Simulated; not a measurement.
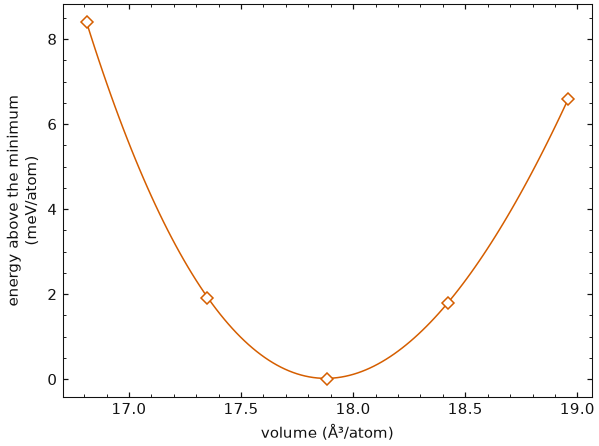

The figure shows the energy above the minimum against volume.

Computed with an electronic-structure code: third-order Birch-Murnaghan fit to density functional energies at scaled volumes of the given relaxed cell, shape and atoms relaxed at each volume (as far as symmetry leaves them free); energies count from the fitted minimum; plane waves with PAW datasets, Γ-centred k mesh. Level: r2SCAN, no spin polarisation.

> For which of these solids was it computed?
A. LiHg, Pm-3m (No. 221)
B. KYS₂, R-3m (No. 166)
C. Ag₃Au, Pm-3m (No. 221)

A, LiHg: energy above the minimum from 0.0 meV/atom to 8.4 meV/atom, V0 17.88 Å³/atom, B0 36.7 GPa. The others give: Ag₃Au, energy above the minimum from 0.0 meV/atom to 25.7 meV/atom, V0 17.32 Å³/atom, B0 115 GPa; KYS₂, energy above the minimum from 0.0 meV/atom to 15.5 meV/atom, V0 25.88 Å³/atom, B0 46.8 GPa.

For KYS₂, limits of the calculation: odd k mesh can miss points on the zone edge.

Run times: 15 of the runs behind this (inputs of 2 to 4 atoms) took 5.6 s to 2.2 min of wall time each (median 26 s), on one thread (processor not recorded). The program was a development build.
